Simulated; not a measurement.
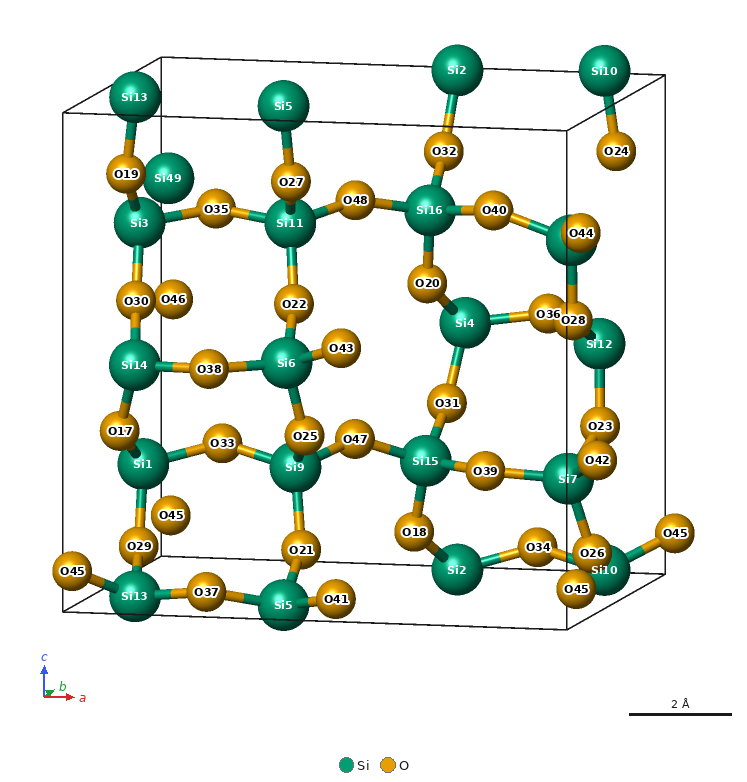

Fig. 1: The structure as given in the input (ball-and-stick view of the cell of the calculation, seen slightly off an axis; atoms are numbered from 1 in the order of the input). An atom can appear more than once, as a periodic image. Near neighbours in the periodic cell (some may lie outside the picture): Si has 4 O at 1.60 to 1.66 Å; Si has 3 O at 1.64 to 1.67 Å and 1 Si at 2.39 Å; O has 2 Si at 1.60 to 1.70 Å; Si has 1 O at 1.70 Å and 1 Si at 2.39 Å.

## Single-point calculation of Si₁₇O₃₂ (part 1 of 2)

- system: Si₁₇O₃₂ (defect cell, 49 atoms in the cell)
- method: DFT PBE, scalar-relativistic, plane waves, PAW, spin-polarised

The structure derives from an entry of the Crystallography Open Database. Figures and captions count atoms from 1; the log counts them from 0 in places.

**What the program printed**
```
Engine: dft, aarch64-unknown-linux-gnu
Pseudopotentials: kind: paw
Pseudopotential: Si, paw, valence charge 4, recommended cutoff 420 eV (normal), Si.paw
Pseudopotential: O, paw, valence charge 6, recommended cutoff 420 eV (normal), O.paw
Functional definition: PBE
  parameter kappa = 0.804
  parameter beta = 0.06672455060314922
  exchange = pbe_x(kappa = kappa, mu = beta*pi^2/3)
  correlation = pbe_c(beta = beta)
Crystal: 49 atoms, lattice volume = 805.985 Å³
Basis set: ecut = 420 eV, 15793 PW (Γ), exchange–correlation on 144×108×144 points (8 copies of the dense FFT grid, shifted against one another)
Bands: 180, of which v1, the nominal top of the filled ones, is band 130 counted from 1 (129 counted from 0)
Symmetry: 1 space group operations
Space group: P1 (ITA 1), of the structure as read, at distance tolerance 9.3e-5 Å
Magnetic group: BNS 1.1 (UNI 1), of the structure as read, at distance tolerance 9.3e-5 Å
k-points: 2
Non-local potential: Si, projectors of the file, l = 0: 2, l = 1: 2, l = 2: 2
Non-local potential: O, projectors of the file, l = 0: 2, l = 1: 2, l = 2: 1
PAW form: soft (Blöchl's): semilocal exchange-correlation on the pseudo side does not see the compensation charge
PAW one-centre angular grid: Si, 110 points (default); XC on 64 Gauss nodes
PAW one-centre angular grid: O, 110 points (default); XC on 64 Gauss nodes
Initial density: superposition of atomic densities (chi_scale 0.1, normalization cell, long waves kept (reshape's long-wave potential 0.37 eV rms))
Starting moments: Σ|m| = 0.8 μB on 4 of 49 sites
Initial wavefunctions: pseudopotential atomic-orbital guess
Functional: x = pbe(κ = 0.804, μ = 0.2195149727645171), c = pbe(β = 0.06672455060314922)
SCF iter   1: F=—  HF=-29042.288396 eV  |F-HF|=—  |Δ(HF+E_count)|=         —  Δρ=5.55e-2 (↑5.41e-2 ↓5.55e-2)  dr2=9.01e1  dr2_m=7.26e-2  M=0.000 μB ∫|m|=0.087 μB  β_m=0.30  ethr=3.10e-3  ⟨swp⟩=6.0  Hψ=3218  notcnv=0  defer=70
preconditioner: auto → Resta (q_TF=auto, 2.259 Å⁻¹)  ε∞=2.5  [insulator: Δε(μ)=2.214 eV  Ē_g=17.302 eV  σ=0.050 eV  W_gap=1.00  n_scr=156 (ndim 8)  ℏωp=21.1 eV  f_vac=0.216  D(μ)=0.00/eV (n_scr^D=0)  ε∞_Penn≈2.5]
spin=Collinear: Resta preconditioning applied to the charge; magnetization (m = ρ↑ − ρ↓) channel mixes plain (no charge-response kernel on spin).
SCF iter   2: F=—  HF=-29020.343911 eV  |F-HF|=—  |Δ(HF+E_count)|=    2.19e1  Δρ=2.48e-2 (↑2.41e-2 ↓2.48e-2)  dr2=1.83e1  dr2_m=3.69e-2  M=0.000 μB ∫|m|=0.086 μB  β_m=0.30  ethr=3.10e-3  ⟨swp⟩=3.0  Hψ=1501  notcnv=0  defer=184
SCF iter   3: F=—  HF=-29016.483411 eV  |F-HF|=—  |Δ(HF+E_count)|=    3.86e0  Δρ=1.37e-2 (↑1.37e-2 ↓1.35e-2)  dr2=2.99e0  dr2_m=1.96e-2  M=0.000 μB ∫|m|=0.096 μB  β_m=0.30  ethr=3.10e-3  ⟨swp⟩=2.5  Hψ=1155  notcnv=0  defer=184
SCF iter   4: F=—  HF=-29016.273230 eV  |F-HF|=—  |Δ(HF+E_count)|=   2.10e-1  Δρ=2.10e-3 (↑1.81e-3 ↓2.10e-3)  dr2=9.69e-2  dr2_m=1.02e-2  M=0.000 μB ∫|m|=0.052 μB  β_m=0.30  ethr=1.15e-3  ⟨swp⟩=4.2  Hψ=1107  notcnv=0  defer=184
SCF iter   5: F=—  HF=-29016.296354 eV  |F-HF|=—  |Δ(HF+E_count)|=   2.31e-2  Δρ=1.41e-3 (↑1.41e-3 ↓1.36e-3)  dr2=4.07e-2  dr2_m=5.47e-3  M=0.000 μB ∫|m|=0.037 μB  β_m=0.30  ethr=3.73e-5  ⟨swp⟩=1.5  Hψ=835  notcnv=0  defer=184
SCF iter   6: F=—  HF=-29016.314096 eV  |F-HF|=—  |Δ(HF+E_count)|=   1.77e-2  Δρ=8.46e-4 (↑8.46e-4 ↓6.98e-4)  dr2=6.39e-3  dr2_m=2.98e-3  M=0.000 μB ∫|m|=0.029 μB  β_m=0.30  ethr=1.56e-5  ⟨swp⟩=2.0  Hψ=882  notcnv=0  defer=184
SCF iter   7: F=—  HF=-29016.317422 eV  |F-HF|=—  |Δ(HF+E_count)|=   3.33e-3  Δρ=5.26e-4 (↑4.85e-4 ↓5.26e-4)  dr2=1.23e-3  dr2_m=1.63e-3  M=0.000 μB ∫|m|=0.022 μB  β_m=0.30  ethr=2.46e-6  ⟨swp⟩=2.0  Hψ=910  notcnv=0  defer=184
Mixer restart at iter 7: flushing history
spin-set hold released at iteration 7 (site moments contracting): the magnetisation degrees of freedom join the quasi-Newton model from the next iteration; the mixer history was flushed
SCF iter   8: F=—  HF=-29016.317829 eV  |F-HF|=—  |Δ(HF+E_count)|=   4.07e-4  Δρ=3.85e-4 (↑3.63e-4 ↓3.85e-4)  dr2=6.94e-4  dr2_m=9.01e-4  M=0.000 μB ∫|m|=0.018 μB  β_m=0.65  ethr=4.74e-7  ⟨swp⟩=2.0  Hψ=542  notcnv=0  defer=184
SCF iter   9: F=—  HF=-29016.318117 eV  |F-HF|=—  |Δ(HF+E_count)|=   2.88e-4  Δρ=4.16e-5 (↑3.26e-5 ↓4.16e-5)  dr2=4.30e-5  dr2_m=4.25e-6  M=0.000 μB ∫|m|=0.003 μB  β_m=0.77  ethr=2.67e-7  ⟨swp⟩=2.0  Hψ=993  notcnv=0  defer=184
SCF iter  10: F=—  HF=-29016.318950 eV  |F-HF|=—  |Δ(HF+E_count)|=   8.33e-4  Δρ=2.99e-5 (↑2.99e-5 ↓2.58e-5)  dr2=2.16e-5  dr2_m=2.99e-7  M=0.000 μB ∫|m|=0.001 μB  β_m=0.68  ethr=1.65e-8  ⟨swp⟩=2.0  Hψ=1056  notcnv=0  defer=184
SCF iter  11: F=—  HF=-29016.318939 eV  |F-HF|=—  |Δ(HF+E_count)|=   1.11e-5  Δρ=6.82e-6 (↑6.82e-6 ↓5.07e-6)  dr2=1.18e-6  dr2_m=6.13e-8  M=0.000 μB ∫|m|=0.000 μB  β_m=0.73  ethr=8.32e-9  ⟨swp⟩=2.0  Hψ=995  notcnv=0  defer=184
SCF iter  12: F=—  HF=-29016.318938 eV  |F-HF|=—  |Δ(HF+E_count)|=   9.08e-7  Δρ=3.53e-6 (↑2.92e-6 ↓3.53e-6)  dr2=2.84e-7  dr2_m=1.31e-8  M=0.000 μB ∫|m|=0.000 μB  β_m=0.73  ethr=4.53e-10  ⟨swp⟩=2.0  Hψ=1048  notcnv=0  defer=184
SCF iter  13: F=—  HF=-29016.318938 eV  |F-HF|=—  |Δ(HF+E_count)|=   2.35e-7  Δρ=1.41e-6 (↑1.41e-6 ↓1.23e-6)  dr2=4.54e-8  dr2_m=3.28e-9  M=0.000 μB ∫|m|=0.000 μB  β_m=0.69  ethr=3.85e-11  ⟨swp⟩=16.2  Hψ=4882  notcnv=0
SCF iter  14: F=—  HF=-29016.318938 eV  |F-HF|=—  |Δ(HF+E_count)|=   2.74e-8  Δρ=4.33e-7 (↑4.31e-7 ↓4.33e-7)  dr2=2.37e-9  dr2_m=1.08e-9  M=0.000 μB ∫|m|=0.000 μB  β_m=0.85  ethr=1.75e-11  ⟨swp⟩=4.5  Hψ=2110  notcnv=0
SCF iter  15: F=-29016.318938 eV  HF=-29016.318938 eV  |F-HF|=6.77e-10  |Δ(HF+E_count)|=   3.02e-9  Δρ=2.95e-7 (↑2.95e-7 ↓2.87e-7)  dr2=1.43e-9  dr2_m=2.16e-10  M=0.000 μB ∫|m|=0.000 μB  ethr=1.00e-12  ⟨swp⟩=4.0  Hψ=1914  notcnv=0
SCF 1 converged in 15 iterations: F = -29016.318938 eV  dr2 = 1.43e-9
  greatest PAW one-centre occupation: 0.867 electrons in one spin orbital (limit 2), on the O atom at site 23 (counted from 0), in its partial waves of l = 0
```

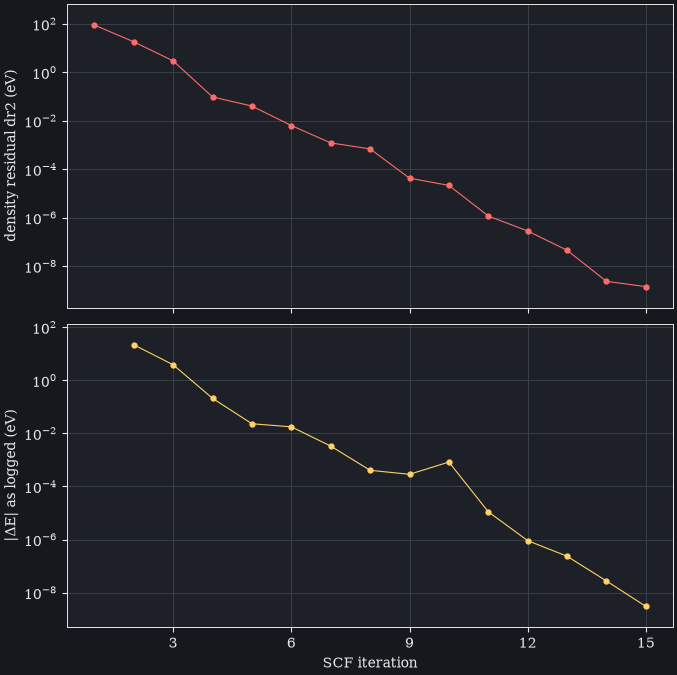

Fig. 2: Convergence of the self-consistent field: density residual dr2 and size of the energy change against the SCF iteration. The residual falls at every step.

```
WARN: the starting moments were not kept: the SCF closed with an absolute magnetisation of 9.7e-5 μB, where they sum to 0.8 μB in size (4 sites). That is at most 0.1 of that sum. Measured as dr2_m measures the in/out step, that magnetisation stands 1.1e-9 eV from none, at or under the dr2_threshold of 1.0e-7 eV: it is no larger than a step whose dr2_m would equal this threshold. The system may hold no moment; this SCF shows only that its start led to no more than that. To try another start: raise the starting moments (crystal.atoms[].spin, magnetization.per_species, magnetization.initial_magnetization, or on a non-collinear deck that types none of these the spinor_matrix: blocks that start its atoms; where the total moment is fixed, keep their sum and leave initial_magnetization as it is; typed ones take the place of any that the run laid by itself, positive ones on a crystal's lanthanoids without a Hubbard term where scf.initial_density.shell_occupations: [] is typed) or, if the notice of its spin-set hold's release reads "site moments contracting" or "site moments show no strong build", lengthen the hold (scf.mixing.spin_hold: { on: { confirm: 4 } }). Each may lead to a state that holds a moment. A second SCF, from the converged charge density, with the starting moments and any scf.initial_density.shell_occupations laid on it anew, would have followed, and was not run: the deck does not ask for one (magnetization.retry_lost_moments is false, the default). To let it run, set magnetization.retry_lost_moments: true and run the deck again, where that key's refused combinations let it; where memory then withholds it, that run's warning says so.
SCF converged after 15 iterations
Magnetization: 0.0000 μB (130.0000 up, 130.0000 down)
Absolute magnetization: 0.0001 μB (∫|ρ↑−ρ↓|, with the PAW one-centre terms)
Spin contamination: 0.0000 ħ² per cell (⟨S²⟩ above its minimum at these occupations)
Per-site moments (μB) at R_I (Å): [(6.4990184131351286e-9, 0.6675215551542332), (-2.0025700417490937e-10, 0.6651804662519861), (3.918546082723821e-8, 0.6627923078268333), (4.022670666969464e-10, 0.6669753377069942), (1.9883607939243383e-9, 0.6629113172493744), (2.030927447969839e-9, 0.6666740556468969), (-7.773029984998509e-10, 0.6684632739191109), (3.6739766102505577e-7, 0.6775752494628462), (7.510435149868558e-10, 0.6661199477925144), (6.046035115330595e-8, 0.6668425382815855), (-6.795073636348095e-9, 0.6704416601975023), (4.4025448792672586e-8, 0.6676644476946146), (6.991768138370584e-10, 0.6684119155529503), (-5.094039925676071e-9, 0.6603970296724988), (1.5272883038557726e-9, 0.6662568127955387), (1.1081877964993935e-8, 0.6705133751790403), (2.136190721706491e-8, 0.6742286272277893), (-3.748794997135248e-9, 0.6694319162524003), (2.0254410292529314e-7, 0.6682836042280128), (3.5249726378045033e-9, 0.6689202269717559), (-5.425484206959729e-9, 0.6725464337045708), (1.992646987496386e-9, 0.6713932551263436), (5.599024249312281e-9, 0.6676644476946146), (-1.5607784137110203e-6, 0.6668425382815855), (3.7750033887934085e-9, 0.6699388256978045), (-2.4875873668211762e-8, 0.677847109198905), (1.9936844428464602e-10, 0.6689576652848959), (-1.8728443499300256e-6, 0.6755625354549477), (-9.328523819991378e-9, 0.6695595536674573), (1.0669543214504994e-7, 0.6603970296724988), (2.310696764827454e-9, 0.6700987418419484), (-3.0658052227414072e-9, 0.6708294930071076), (5.3231217807987986e-9, 0.6749311426970742), (6.27657169900756e-8, 0.6687367547503741), (-3.049645202946132e-7, 0.683613985558157), (-1.4894473131933794e-10, 0.674283042679782), (-9.726577549637955e-8, 0.6735451066073121), (6.118649261811095e-8, 0.6740046729880791), (-3.167012180768787e-8, 0.6736523372872881), (4.87051522372275e-7, 0.6742642285333247), (4.643379654708429e-10, 0.6629113172493744), (-3.0051908175225146e-9, 0.6675215551542332), (1.920862582235976e-9, 0.6666740556468969), (8.346187835745168e-7, 0.6676360716947974), (-6.633156602708073e-8, 0.6702508959085091), (1.5555771220347544e-6, 0.6795547184269141), (4.79856371874831e-9, 0.6661199477925144), (4.975298616997417e-9, 0.6704416601975023), (3.387290870520709e-7, 0.702796935582055)]
Free energy (F): -29016.318938 eV
Harris-Foulkes:  -29016.318938 eV  (|F-HF|=6.77e-10)
Internal energy: -29016.318938 eV  (E = F + TS)
E sigma→0 (E₀):  -29016.318938 eV
Fermi energy:    3.887058 eV
--- Per-component energies (eV) ---
  E_band       = -1675.655106
  E_kinetic    = 6461.336619
  E_local      = -21996.363227  (includes V_loc(G=0)·N_el)
  E_nonlocal   = 1946.745059
  E_hartree    = 8484.689554
  E_xc         = -3319.994958
  E_vxc        = -3835.415974  (∫ρ·V_xc dr)
  E_paw        = -13806.689140  (= ΣΔE_a)
  E_vpaw       = -1221.420820  (= ΣTr[D̂ρ^β])
  E_aug_tail   = 0.082185  (compensation charges beyond the density's cutoff)
  E_ewald      = -6786.125030
  E_smearing   = -0.000000  (= −TS)
  E_closure    = -0.000000  (closes the sum)
  Σ components = -29016.318938   (vs F -29016.318938, Δ=0.00e0)
--- Forces (eV/Å), atoms counted from 1 ---
  atom   1  Si    -0.00399279     0.00029744     0.00092044
  atom   2  Si     0.01079148    -0.00279676    -0.00812307
  atom   3  Si    -0.01846742     0.00979142    -0.00870432
  atom   4  Si    -0.00020276     0.00180873     0.00262230
  atom   5  Si    -0.00202836    -0.00435960    -0.00607500
  atom   6  Si     0.00871394     0.00169924     0.00068351
  atom   7  Si     0.00341569     0.00768937     0.00033827
  atom   8  Si    -0.00150368    -0.04071412    -0.02103262
  atom   9  Si     0.00204231     0.00015801     0.00764196
  atom  10  Si     0.00046938    -0.00602007     0.00805777
  atom  11  Si    -0.00198789    -0.00936551    -0.00312795
  atom  12  Si    -0.02050752    -0.01354140    -0.01079087
  atom  13  Si     0.00129488    -0.00983922     0.00130625
  atom  14  Si    -0.00323239     0.00914922     0.00556545
  atom  15  Si     0.00269460     0.00018769    -0.00741062
  atom  16  Si     0.01653261    -0.00686212     0.00426433
  atom  17  O      0.00391090    -0.00212714    -0.00782189
  atom  18  O      0.00285235    -0.00318808     0.01027247
  atom  19  O     -0.01122857    -0.00818520     0.00986434
  atom  20  O      0.00167036    -0.00066081    -0.00317604
  atom  21  O     -0.00151968     0.00060472     0.00014250
  atom  22  O     -0.00330541    -0.00144600     0.00554403
  atom  23  O     -0.00079152    -0.00316805    -0.00710270
  atom  24  O     -0.02868040     0.03264178     0.02617003
  atom  25  O     -0.00546495     0.00049670     0.00160798
  atom  26  O     -0.00154035     0.00545892     0.00488349
  atom  27  O     -0.00075339     0.00737043    -0.00416868
  atom  28  O      0.00400493     0.00346722    -0.01354630
  atom  29  O     -0.00197246    -0.00306538     0.01474682
  atom  30  O      0.00143811    -0.00059965    -0.00329103
  atom  31  O      0.00301435    -0.00088867     0.00111328
  atom  32  O     -0.01904655     0.00745183     0.00231591
  atom  33  O      0.00035785     0.00063008    -0.00364018
  atom  34  O     -0.00786577     0.00376582    -0.00040809
  atom  35  O      0.00332738     0.00341843    -0.00175113
  atom  36  O     -0.00396346     0.00694536    -0.00414438
  atom  37  O     -0.00259647     0.00159031     0.00412677
  atom  38  O      0.00167355     0.00099035    -0.00056344
  atom  39  O     -0.00501236     0.00406785     0.00353592
  atom  40  O      0.00058437     0.01495993     0.01199632
  atom  41  O      0.00862395     0.00208789     0.00670992
  atom  42  O     -0.00416143    -0.00239123    -0.00299049
  atom  43  O     -0.00721166    -0.00334568    -0.00367723
  atom  44  O      0.02285450    -0.01568360     0.01085429
  atom  45  O      0.01176919     0.00250548    -0.02210024
  atom  46  O      0.01581116     0.00702358     0.00814422
  atom  47  O     -0.00365834    -0.00022639    -0.00361564
  atom  48  O      0.00069102     0.00513063    -0.00509735
  atom  49  Si     0.03215676    -0.00290130    -0.00104433
  max |Σ_I F_I| component: 2.50e-5 eV/Å
--- Band table (eV) ---
  k-point 0 ↑: bands = ["-19.0986", "-18.7068", "-18.6800", "-18.6501", "-18.5127", "-18.2194", "-18.2021", "-18.1654", "-18.1483", "-18.1195", "-17.9010", "-17.7232", "-17.5992", "-17.5773", "-17.4037", "-17.2780", "-17.1554", "-17.1087", "-17.0738", "-17.0631", "-17.0602", "-17.0398", "-17.0370", "-17.0231", "-17.0053", "-16.9970", "-16.9747", "-16.9330", "-16.9129", "-16.9078", "-16.8681", "-16.7298", "-8.8344", "-8.0722", "-7.9942", "-7.8669", "-7.5155", "-7.1583", "-7.0864", "-6.9889",
      "-6.8452", "-6.6337", "-6.6151", "-6.0580", "-6.0051", "-5.8919", "-5.7169", "-5.3843", "-5.2932", "-5.1933", "-5.1087", "-5.0079", "-4.9167", "-4.8656", "-4.8627", "-4.8363", "-4.7525", "-4.7154", "-4.5806", "-4.5383", "-4.4390", "-4.3864", "-4.2327", "-4.1932", "-3.3907", "-3.3074", "-3.2099", "-3.1743", "-3.0637", "-2.9349", "-2.8955", "-2.7796", "-2.5588", "-2.5354", "-2.4230", "-2.4049", "-2.3826", "-2.3413", "-2.2360", "-2.1823",
      "-2.1112", "-2.0657", "-1.9820", "-1.9079", "-1.8519", "-1.8012", "-1.7621", "-1.7325", "-1.6711", "-1.6337", "-1.6140", "-1.5888", "-1.5235", "-1.4779", "-1.4575", "-1.3780", "-1.3700", "-1.3029", "-1.2725", "-1.2518", "-1.2372", "-1.1890", "-1.1471", "-1.1055", "-1.0667", "-0.9969", "-0.9360", "-0.9056", "-0.8731", "-0.7954", "-0.7617", "-0.7131", "-0.6974", "-0.6031", "-0.5963", "-0.5768", "-0.5017", "-0.4250", "-0.3460", "-0.2620",
      "-0.2092", "-0.1423", "-0.1190", "-0.0756", "-0.0228", "0.0299", "0.0898", "0.1716", "0.2477", "2.9831", "4.8031", "5.9362", "6.7265", "7.4920", "7.8439", "7.9962", "8.0714", "8.3769", "8.5600", "8.6346", "8.7154", "8.9460", "9.0328", "9.0903", "9.1182", "9.1889", "9.2476", "9.2956", "9.4490", "9.4691", "9.5505", "9.5753", "9.6714", "9.6886", "9.7394", "9.7950", "9.9170", "9.9820", "10.0204", "10.0666",
      "10.1532", "10.1920", "10.2341", "10.3697", "10.5165", "10.5419", "10.6198", "10.6564", "10.7635", "10.8191", "10.9496", "11.0055", "11.0459", "11.1596", "11.2094", "11.2279", "11.3205", "11.4354", "11.4641", "11.5589"]
```

The run behind this (49 atoms in its input) took 2.8 min of wall time on 4 threads of Arm Neoverse V1, with a peak memory of 2.5 GiB. Launch command: `dft run input.yaml --threads 4 --pin off --max-ram 10240MiB --backend cpu --events-out ev --progress --plain --runs-dir out`. The host was shared, and the program was a development build.
